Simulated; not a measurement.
**Band-structure calculation, with input and output: In$_{2}$Ni$_{3}$S$_{2}$**

System: In$_{2}$Ni$_{3}$S$_{2}$ (R-3m, 7 atoms in the cell).
Method: DFT PBEsol, scalar-relativistic, plane waves, PAW, no spin polarisation.

The structure derives from a Materials Project entry. Figures and captions count atoms from 1; the log counts them from 0 in places.

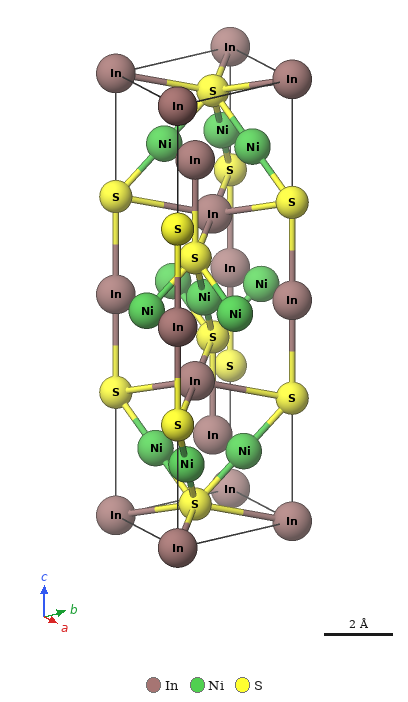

Fig. 1: The structure as given in the input (ball-and-stick view of the cell 3 times as large as that of the calculation, set on its symmetry axes, seen slightly off an axis).

### Results in brief

- outcome: converged
- space group (tolerance 0.01 Å): R-3m (166)
- electrons treated: 92
- free energy: −30238.8473 eV
- Fermi energy: 13.133 eV
- gap on the k-point mesh: none (metallic)
- pressure: 0.00 GPa
- largest force (length of the vector): 0.001 eV/Å
- hardware: 2 threads of Arm Neoverse V2, 24 GiB of memory available, shared host
- wall time: 2.9 min (CPU time 5.8 min)
- peak memory: 2.2 GiB

### Notes

The run has no spin polarisation, so a magnetic state may lie lower.

### Input
```yaml
crystal:
  lattice:
    - [2.6600622521, 1.5357876573, 4.4641886078]
    - [-2.6600622521, 1.5357876573, 4.4641886078]
    - [0.0, -3.0715753147, 4.4641886078]
  atoms:
    - { symbol: In, position: [0.5, 0.5, 0.5] }
    - { symbol: In, position: [0.0, 0.0, 0.0] }
    - { symbol: Ni, position: [0.5, 0.0, 0.0] }
    - { symbol: Ni, position: [0.0, 0.5, 0.0] }
    - { symbol: Ni, position: [0.0, 0.0, 0.5] }
    - { symbol: S, position: [0.721492353, 0.721492353, 0.721492353] }
    - { symbol: S, position: [0.278507647, 0.278507647, 0.278507647] }
basis:
  ecutwfc: 420
kpoints:
  mp_grid: { grid: [12, 12, 12] }
  band_path:
    path:
      - [[0.0, 0.0, 0.0], [0.5, 0.5, 0.5], [0.7544317, 0.2455683, 0.5]]
      - [[0.5, -0.2455683, 0.2455683], [0.5, 0.0, 0.0], [0.0, 0.0, 0.0], [0.37278415, -0.37278415, 0.0]]
      - [[0.62721585, 0.0, 0.37278415], [0.5, 0.0, 0.5], [0.0, 0.0, 0.0]]
    npoints: 14
hamiltonian:
  xc: pbesol
scf:
  occupations: { method: gaussian, width: 0.1 }
  n_extra_bands: 17
output:
  forces: true
  stress: true
  eigenvalues: true
  populations: true
  dos: { projected: true, de: 0.02, nscf_kmesh: { grid: [18, 18, 18] } }
  bader: true
  write_density: true
  write_potential: true
  elf: true
  volumetric_format: npy
```

Launched with:
```bash
dft run input.yaml --threads 2 --pin off --max-ram 5120MiB --backend cpu --events-out ev --progress --plain --runs-dir out
```

### The program's output
```
scf.n_extra_bands = 17 over 46 filled bands (N_el = 92.0): the run solves 63 bands
Engine: dft, aarch64-unknown-linux-gnu
Pseudopotentials: kind: paw
Pseudopotential: In, paw, valence charge 13, recommended cutoff 420 eV (normal), In.paw
Pseudopotential: Ni, paw, valence charge 18, recommended cutoff 420 eV (normal), Ni.paw
Pseudopotential: S, paw, valence charge 6, recommended cutoff 420 eV (normal), S.paw
Functional definition: PBEsol
  exchange = pbesol_x
  correlation = pbesol_c
Crystal: 7 atoms, lattice volume = 109.425 Å³
Basis set: ecut = 420 eV, 2115 PW (Γ), exchange–correlation on 80×80×80 points (8 copies of the dense FFT grid, shifted against one another)
Bands: 63, of which v1, the nominal top of the filled ones, is band 46 counted from 1 (45 counted from 0)
Symmetry: 12 space group operations
Space group: R-3m (ITA 166), of the structure as read, at distance tolerance 4.8e-5 Å
k-points: 189 of 1728
Non-local potential: In, projectors of the file, l = 0: 2, l = 1: 2, l = 2: 2, l = 3: 2
Non-local potential: Ni, projectors of the file, l = 0: 3, l = 1: 2, l = 2: 3, l = 3: 1
Non-local potential: S, projectors of the file, l = 0: 2, l = 1: 2, l = 2: 2
PAW form: soft (Blöchl's): semilocal exchange-correlation on the pseudo side does not see the compensation charge
PAW frozen core: In, regenerated for the run's functional, and the local potential with it (the file was generated under x = pbe(κ = 0.804, μ = 0.2195149727645171), c = pbe(β = 0.06672455060314922))
PAW frozen core: Ni, regenerated for the run's functional, and the local potential with it (the file was generated under x = pbe(κ = 0.804, μ = 0.2195149727645171), c = pbe(β = 0.06672455060314922))
PAW frozen core: S, regenerated for the run's functional, and the local potential with it (the file was generated under x = pbe(κ = 0.804, μ = 0.2195149727645171), c = pbe(β = 0.06672455060314922))
PAW one-centre angular grid: In, 590 points (default); XC on 64 Gauss nodes
PAW one-centre angular grid: Ni, 590 points (default); XC on 64 Gauss nodes
PAW one-centre angular grid: S, 110 points (default); XC on 64 Gauss nodes
Initial density: superposition of atomic densities (neutral atoms: chi_scale 0, normalization atom), corrected by the library's trained network
Initial wavefunctions: pseudopotential atomic-orbital guess
Functional: x = pbesol(κ = 0.804, μ = 0.12345679012345678), c = pbesol(β = 0.046)
SCF iter   1: F=—  HF=-30238.902830 eV  |F-HF|=—  |Δ(HF+E_count)|=         —  Δρ=2.05e-2  dr2=3.19e-1  ethr=1.77e-3  ⟨swp⟩=5.4  Hψ=45564  notcnv=0  defer=1078
preconditioner: auto → Kerker (q_TF=auto, 2.651 Å⁻¹)  [metal: Δε(μ)=0.004 eV  Ē_g=13.294 eV  σ=0.100 eV  W_gap=0.02  n_scr=26 (ndim 8)  ℏωp=29.3 eV  f_vac=0.000  D(μ)=3.67/eV (n_scr^D=26)]
SCF iter   2: F=—  HF=-30238.857284 eV  |F-HF|=—  |Δ(HF+E_count)|=   4.55e-2  Δρ=6.25e-3  dr2=4.67e-2  ethr=3.47e-4  ⟨swp⟩=2.0  Hψ=15162  notcnv=0  defer=1664
SCF iter   3: F=—  HF=-30238.849060 eV  |F-HF|=—  |Δ(HF+E_count)|=   8.22e-3  Δρ=1.61e-3  dr2=6.43e-3  ethr=5.08e-5  ⟨swp⟩=1.1  Hψ=10532  notcnv=0  defer=1664
SCF iter   4: F=—  HF=-30238.847392 eV  |F-HF|=—  |Δ(HF+E_count)|=   1.67e-3  Δρ=5.49e-4  dr2=4.87e-4  ethr=6.99e-6  ⟨swp⟩=2.1  Hψ=14195  notcnv=0  defer=1664
SCF iter   5: F=—  HF=-30238.847263 eV  |F-HF|=—  |Δ(HF+E_count)|=   1.29e-4  Δρ=1.05e-4  dr2=1.68e-5  ethr=5.30e-7  ⟨swp⟩=2.0  Hψ=14863  notcnv=0  defer=1664
SCF iter   6: F=—  HF=-30238.847264 eV  |F-HF|=—  |Δ(HF+E_count)|=   1.12e-6  Δρ=4.94e-5  dr2=2.38e-6  ethr=1.83e-8  ⟨swp⟩=2.0  Hψ=18394  notcnv=0  defer=1664
SCF iter   7: F=—  HF=-30238.847264 eV  |F-HF|=—  |Δ(HF+E_count)|=   2.66e-7  Δρ=1.22e-5  dr2=1.61e-7  ethr=2.59e-9  ⟨swp⟩=2.5  Hψ=16936  notcnv=0  defer=1664
SCF iter   8: F=-30238.847264 eV  HF=-30238.847264 eV  |F-HF|=1.22e-8  |Δ(HF+E_count)|=   1.39e-8  Δρ=5.78e-6  dr2=3.12e-8  ethr=1.09e-10  ⟨swp⟩=14.6  Hψ=88613  notcnv=0
SCF 1 converged in 8 iterations: F = -30238.847264 eV  dr2 = 3.12e-8
  greatest PAW one-centre occupation: 1.001 electrons in one spin orbital (limit 2), on the Ni atom at site 2 (counted from 0), in its partial waves of l = 1
NSCF: frozen V_eff on 101 k-points
NSCF: frozen V_eff on 580 k-points
SCF converged after 8 iterations
Free energy (F): -30238.847264 eV
Harris-Foulkes:  -30238.847264 eV  (|F-HF|=1.22e-8)
Internal energy: -30238.829675 eV  (E = F + TS)
E sigma→0 (E₀):  -30238.838469 eV
Entropy (-TS):   -0.017589 eV (-2.513 meV/atom)
Fermi energy:    13.133283 eV
--- Per-component energies (eV) ---
  E_band       = -1041.437182
  E_kinetic    = 1559.981518
  E_local      = -16639.486537  (includes V_loc(G=0)·N_el)
  E_nonlocal   = 2712.819589
  E_hartree    = 7117.076115
  E_xc         = -876.369301
  E_vxc        = -707.486861  (∫ρ·V_xc dr)
  E_paw        = -14129.567289  (= ΣΔE_a)
  E_vpaw       = -2201.395356  (= ΣTr[D̂ρ^β])
  E_aug_tail   = 0.001638  (compensation charges beyond the density's cutoff)
  E_ewald      = -9984.472977
  E_core_change = 1.187570  (= ΣΔE_core)
  E_smearing   = -0.017589  (= −TS)
  E_closure    = 0.000000  (closes the sum)
  Σ components = -30238.847264   (vs F -30238.847264, Δ=0.00e0)
--- Forces (eV/Å), atoms counted from 1 ---
  atom   1  In    -0.00000000     0.00000000     0.00000000
  atom   2  In    -0.00000000     0.00000000    -0.00000000
  atom   3  Ni     0.00000000     0.00000000     0.00000000
  atom   4  Ni    -0.00000000     0.00000000    -0.00000000
  atom   5  Ni    -0.00000000    -0.00000000    -0.00000000
  atom   6  S      0.00000000    -0.00000000     0.00072336
  atom   7  S     -0.00000000     0.00000000    -0.00072336
  max |Σ_I F_I| component: 4.63e-18 eV/Å
--- Stress (GPa, compression-positive) ---
       -0.001255       0.000000       0.000000
        0.000000      -0.001255      -0.000000
       -0.000000      -0.000000       0.002631
  P = ⅓ Tr σ = 0.0000 GPa (0.000 kbar)
--- Band table (eV; the first three rows and the last of 189) ---
  k-point 0: bands = ["-89.9520", "-89.9449", "-89.9449", "-50.8889", "-50.8501", "-50.8501", "-50.3640", "-50.3500", "-50.3500", "-50.3161", "-50.3161", "-50.3143", "-1.8637", "-1.4468", "-1.4468", "-1.4216", "-1.4216", "-1.4091", "-1.3129", "-1.2864", "-1.2864", "-1.2024", "-1.2024", "-0.1110", "5.9559", "7.0752", "7.2110", "7.2110", "8.3261", "8.8332", "9.3759", "9.3759", "10.2705", "10.2705", "10.7478", "10.9835", "10.9835", "11.1050", "11.3103", "11.3103", "11.4282", "11.4282", "11.5931", "11.8101", "11.8101", "12.4404", "12.8289", "12.8289", "13.6995", "13.7734", "16.9904", "16.9904", "18.1270", "18.1270", "18.5188", "22.0574", "23.6632", "23.6632", "23.6743", "23.6743", "24.5790", "24.8154", "25.3328"]
  k-point 1: bands = ["-89.9519", "-89.9450", "-89.9449", "-50.8883", "-50.8506", "-50.8501", "-50.3634", "-50.3499", "-50.3494", "-50.3169", "-50.3163", "-50.3146", "-1.8366", "-1.4517", "-1.4443", "-1.4219", "-1.4186", "-1.4049", "-1.3138", "-1.2874", "-1.2861", "-1.2054", "-1.2054", "-0.1222", "5.9462", "7.0599", "7.1868", "7.2235", "8.2698", "8.8019", "9.2804", "9.3952", "10.2637", "10.2754", "10.7388", "10.9481", "10.9954", "11.0155", "11.2173", "11.2178", "11.4245", "11.5323", "11.5977", "11.8648", "11.9051", "12.5057", "12.8888", "12.9426", "13.7889", "13.9785", "16.9882", "17.0590", "17.9227", "18.2227", "18.5507", "21.8126", "23.2669", "23.2981", "23.8376", "23.8439", "24.5775", "24.5957", "24.9596"]
  k-point 2: bands = ["-89.9516", "-89.9453", "-89.9449", "-50.8865", "-50.8522", "-50.8500", "-50.3619", "-50.3494", "-50.3477", "-50.3191", "-50.3176", "-50.3152", "-1.7625", "-1.4723", "-1.4375", "-1.4156", "-1.4097", "-1.3908", "-1.3157", "-1.2853", "-1.2851", "-1.2141", "-1.2136", "-0.1613", "5.9196", "6.9822", "7.1261", "7.2634", "8.2034", "8.7062", "9.0382", "9.4194", "10.2309", "10.2848", "10.5583", "10.7822", "11.0176", "11.0390", "11.0913", "11.2680", "11.4451", "11.5984", "11.6212", "11.8974", "12.0891", "12.6539", "13.0869", "13.1130", "13.9933", "14.6435", "16.9734", "17.1997", "17.4391", "18.4780", "18.6918", "21.3113", "22.6897", "22.7367", "23.5650", "23.6624", "24.0023", "24.6048", "24.9312"]
  k-point 188: bands = ["-89.9520", "-89.9449", "-89.9449", "-50.8889", "-50.8501", "-50.8501", "-50.3641", "-50.3500", "-50.3500", "-50.3161", "-50.3161", "-50.3143", "-1.5706", "-1.5084", "-1.3972", "-1.3972", "-1.3470", "-1.3470", "-1.3177", "-1.3177", "-1.2612", "-1.2612", "-0.8068", "-0.7411", "5.2438", "6.7433", "7.4440", "7.4440", "8.3289", "8.3289", "8.4965", "9.3233", "10.1975", "10.1975", "10.3466", "10.3466", "10.3628", "10.7437", "11.3139", "11.3139", "11.5759", "11.7840", "11.7840", "12.4394", "13.0477", "13.0477", "13.5921", "13.5921", "15.3467", "16.8346", "17.0784", "17.0784", "17.1365", "19.3160", "19.3160", "19.7727", "20.0167", "20.0167", "21.7638", "23.2539", "23.2539", "24.2750", "24.9227"]
--- Löwdin populations: 7 sites ---
  site symbol       q [e]
     0     In     13.3328
     1     In     13.2738
     2     Ni     17.4755
     3     Ni     17.4755
     4     Ni     17.4755
     5      S      6.1669
     6      S      6.1669
  spilling = 0.006883 (of n_electrons = 92.000000)
--- Bader charges: 7 sites ---
  site symbol  charge [e]  shift [e]
     0     In      0.6341     0.0008
     1     In      0.6830     0.0003
     2     Ni      0.0010     0.0010
     3     Ni      0.0010     0.0010
     4     Ni      0.0010     0.0010
     5      S     -0.6600     0.0020
     6      S     -0.6600     0.0020
  estimated error of the sums over rays = 7.0e-4 e
```

### File bader_charges.tsv
```
# site	symbol	x_ang	y_ang	z_ang	partial_charge_e	electrons	volume_ang3	relative_density_drop	shared_charge_e	partial_wave_shift_e
# quadrature_error_electrons = 7.0e-4
0	In	0.0000	0.0000	6.6963	0.63411	48.36589	17.86	-	0.63411	0.00085
1	In	0.0000	0.0000	0.0000	0.68300	48.31700	18.09	-	0.68300	0.00030
2	Ni	1.3300	0.7679	2.2321	0.00102	27.99898	12.05	-	0.00102	0.00096
3	Ni	-1.3300	0.7679	2.2321	0.00098	27.99902	12.05	-	0.00098	0.00096
4	Ni	0.0000	-1.5358	2.2321	0.00096	27.99904	12.05	-	0.00096	0.00096
5	S	0.0000	0.0000	9.6626	-0.66004	16.66004	18.66	-	-0.66004	0.00201
6	S	0.0000	0.0000	3.7299	-0.66004	16.66004	18.66	-	-0.66004	0.00201
```

### File populations.tsv
```
# site	symbol	l	j	q
# orbitals = lowdin
# n_electrons = 92.000000
# spilling = 0.006883
0	In	0_5S	-	1.389922
0	In	1_5P	-	1.955504
0	In	2_4D	-	9.987415
1	In	0_5S	-	1.358058
1	In	1_5P	-	1.925945
1	In	2_4D	-	9.989755
2	Ni	0_3S	-	1.988732
2	Ni	0_4S	-	0.547858
2	Ni	1_3P	-	5.995633
2	Ni	2_3D	-	8.943248
3	Ni	0_3S	-	1.988732
3	Ni	0_4S	-	0.547858
3	Ni	1_3P	-	5.995633
3	Ni	2_3D	-	8.943248
4	Ni	0_3S	-	1.988732
4	Ni	0_4S	-	0.547858
4	Ni	1_3P	-	5.995633
4	Ni	2_3D	-	8.943248
5	S	0_3S	-	1.739147
5	S	1_3P	-	4.427751
6	S	0_3S	-	1.739147
6	S	1_3P	-	4.427751
```

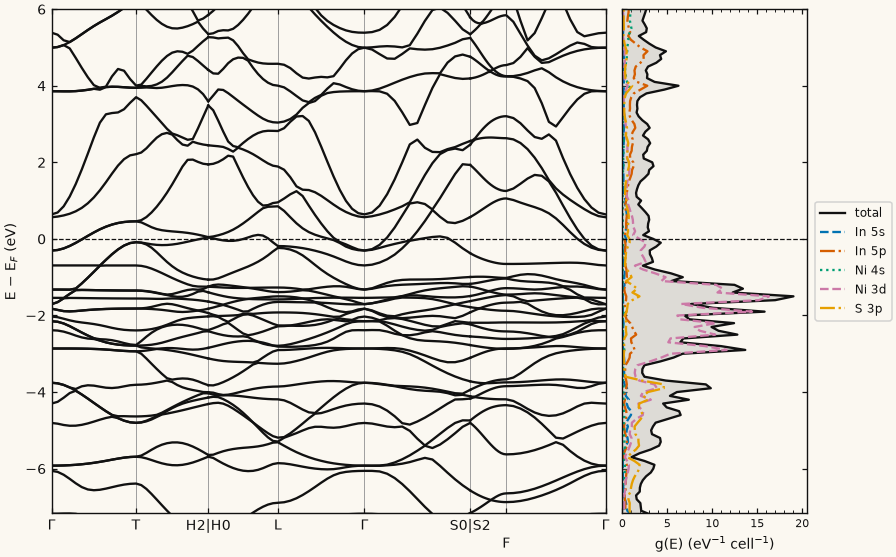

Fig. 2: Band structure along Γ–T–H2|H0–L–Γ–S0|S2–F–Γ and density of states (projected on Löwdin-orthogonalised atomic shells), with energies from the Fermi level. Bands cross the Fermi level: a metal at this level of theory.

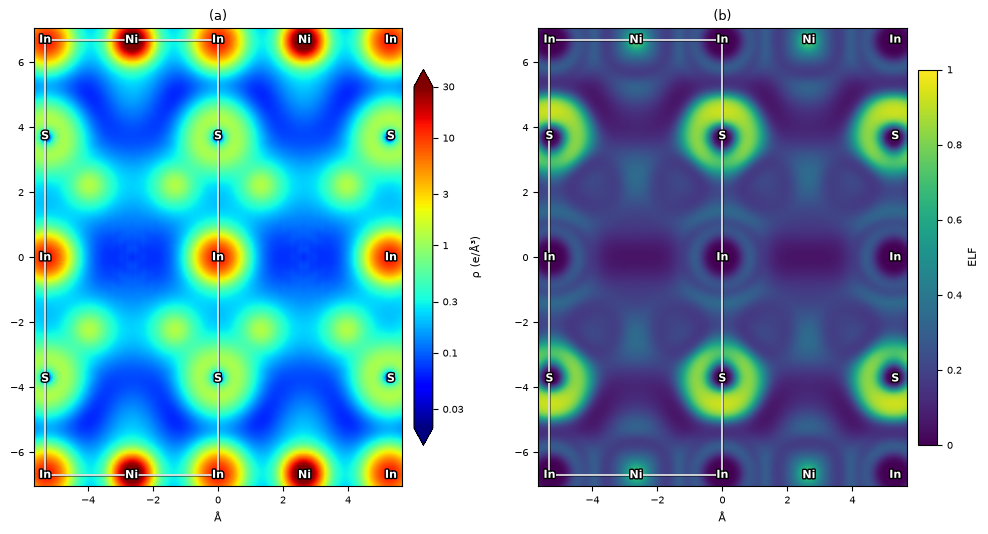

Fig. 3: (a) valence charge density (pseudo); (b) ELF on the (010) plane of the conventional cell. Atoms in the plane: In, Ni and S. In–S (2.97 Å): ρ is about 0.18 e/Å³ halfway; the ELF peaks at about 0.90 in the valence shell of S, 0.8 Å from its nucleus, and drops to about 0.15 between the two atoms; no shared pair; the contact is polar. Away from the nuclei the density in this plane falls to 0.07 e/Å³ at its lowest. The strong features right at Ni lie inside the PAW spheres (semicore, d or f shells) and say nothing about bonding. The fields are those of the smooth PAW valence density.

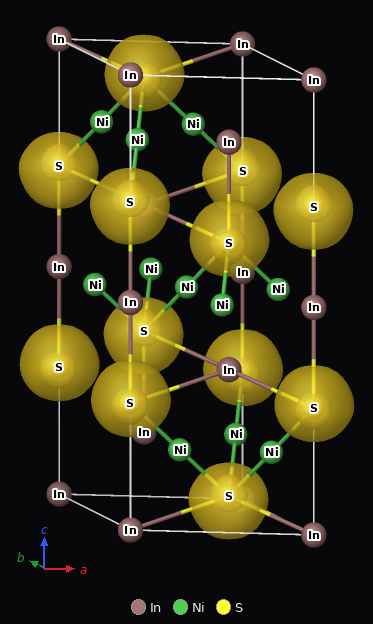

Fig. 4: Isosurface of the ELF at 0.65 (yellow), seen slightly off an axis. Core shells and regions of very low density are left out. Sticks mark near contacts. The outline is the cell set on symmetry axes. Along the contacts the grid gives the following. Ni–S (2.15 Å): the ELF is about 0.50 at the midpoint (a polar contact without a shared pair, in a metal). In–S (2.97 Å): the ELF peaks at about 0.90 in the valence shell of S, 0.8 Å from its nucleus, and drops to about 0.15 between the two atoms (no shared pair; the contact is polar).

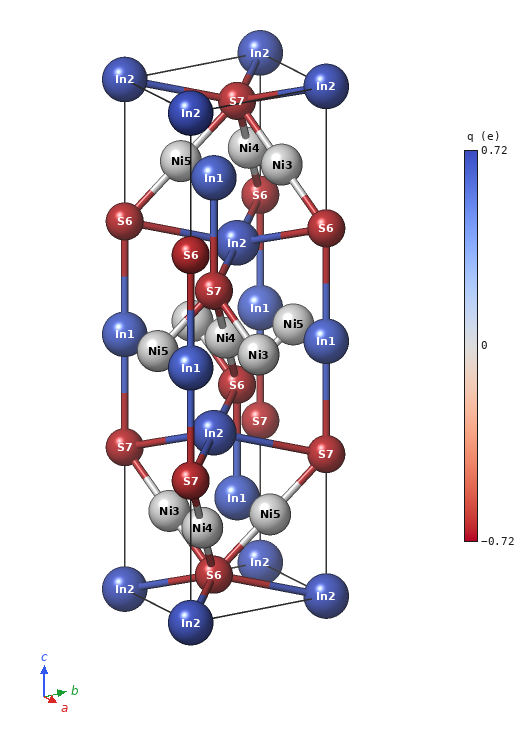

Fig. 5: Bader charges, as the colour of each atom (ball-and-stick view of the cell 3 times as large as that of the calculation, set on its symmetry axes, seen slightly off an axis; atoms are numbered from 1 in the order of the input). By element: In +0.63 to +0.68, Ni 0.00 and S −0.66 e.
